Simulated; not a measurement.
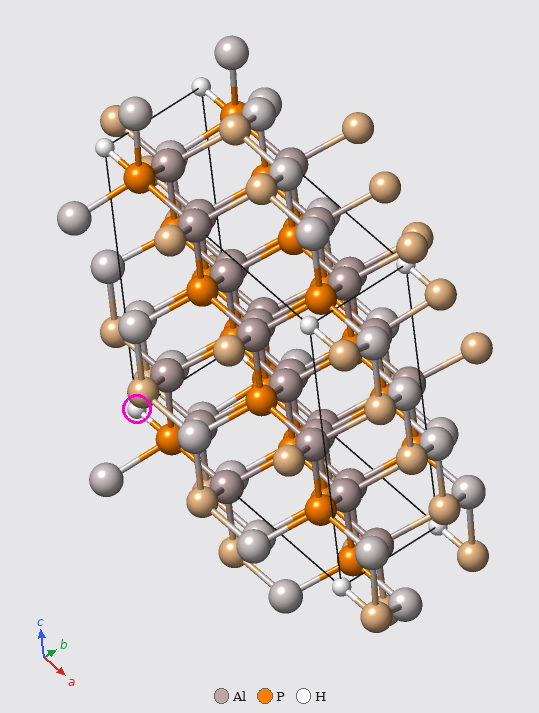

We look at a ball-and-stick model of the crystal slightly off an axis. The simulation cell is outlined; an atom on or near a face, edge or corner is repeated at each equivalent position. Periodic images bonded to atoms of the box are shown as well, in fainter colours.

Cell dimensions are a = 9.48 Å, b = 9.48 Å, c = 9.48 Å, α = 109.47°, β = 109.47°, γ = 109.47°.

The composition is Al16P16H.

Question: Give the coordination environment of Al.

Answer: Four P in a distorted tetrahedral arrangement at about 2.4 to 2.5 Å.

Question: Give the element and the coordination of the marked atom.

Answer: It is the only hydrogen atom in the cell, bonded to one P at about 1.6 Å.

Question: What is the topology of the bonding, in broad terms?

Answer: The bonds build a three-dimensional framework.

Starting structure: a structure listed in the Materials Project, repeated into a supercell with a point defect put in. Later steps of the study changed the cell or its atoms. An electronic-structure calculation with the program was run on it.

A run of the PBEsol path search behind this (33 atoms in its input) needed 22 min (wall time) on 4 threads of Arm Neoverse N1, with a peak memory of 4.6 GiB. Command: `dft run input.yaml --threads 4 --pin off --max-ram 8192MiB --backend cpu --events-out ev --progress --plain --runs-dir out`. The host was shared, so the time is rough. The program was a development build.
